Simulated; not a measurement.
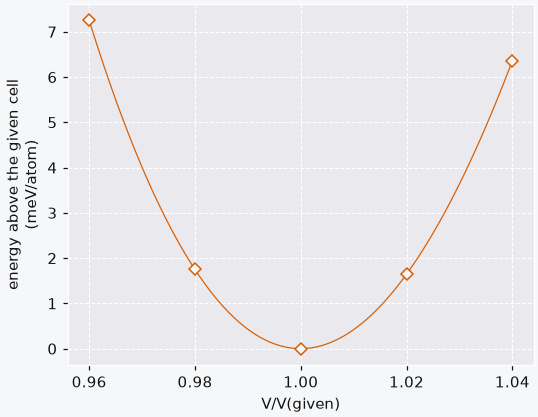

Plotted: energy above the given cell against V/V(given) for MgS, space group Fm-3m (No. 225).

Cell as given: a = 3.664 Å, b = 3.664 Å, c = 3.664 Å, α = 60.00°, β = 60.00°, γ = 60.00°; 2 atoms.

How it was computed, with an electronic-structure code: plane-wave density functional theory, PAW datasets, Gaussian smearing 0.05 eV: equation of state, the given cell scaled in volume with shape and atoms relaxed at each volume (as far as symmetry leaves them free); third-order Birch-Murnaghan fit. Level: PBEsol, no spin polarisation.

PAW set soft_2; wave cutoff 420 eV; k mesh 10×10×10; symmetry use detected.

V(given) is 17.39 Å³/atom.

Q: Give the fitted equation-of-state parameters.

A: A third-order Birch–Murnaghan fit gives V0 = 17.39 Å³/atom, B0 = 78.1 GPa and B′ = 4.1.

Cost: 5 of the runs behind this (PBEsol single point; inputs of 2 atoms) took 0.78 to 1.9 s of wall time each (median 0.85 s), on 4 threads (processor not recorded). The program was a development build.
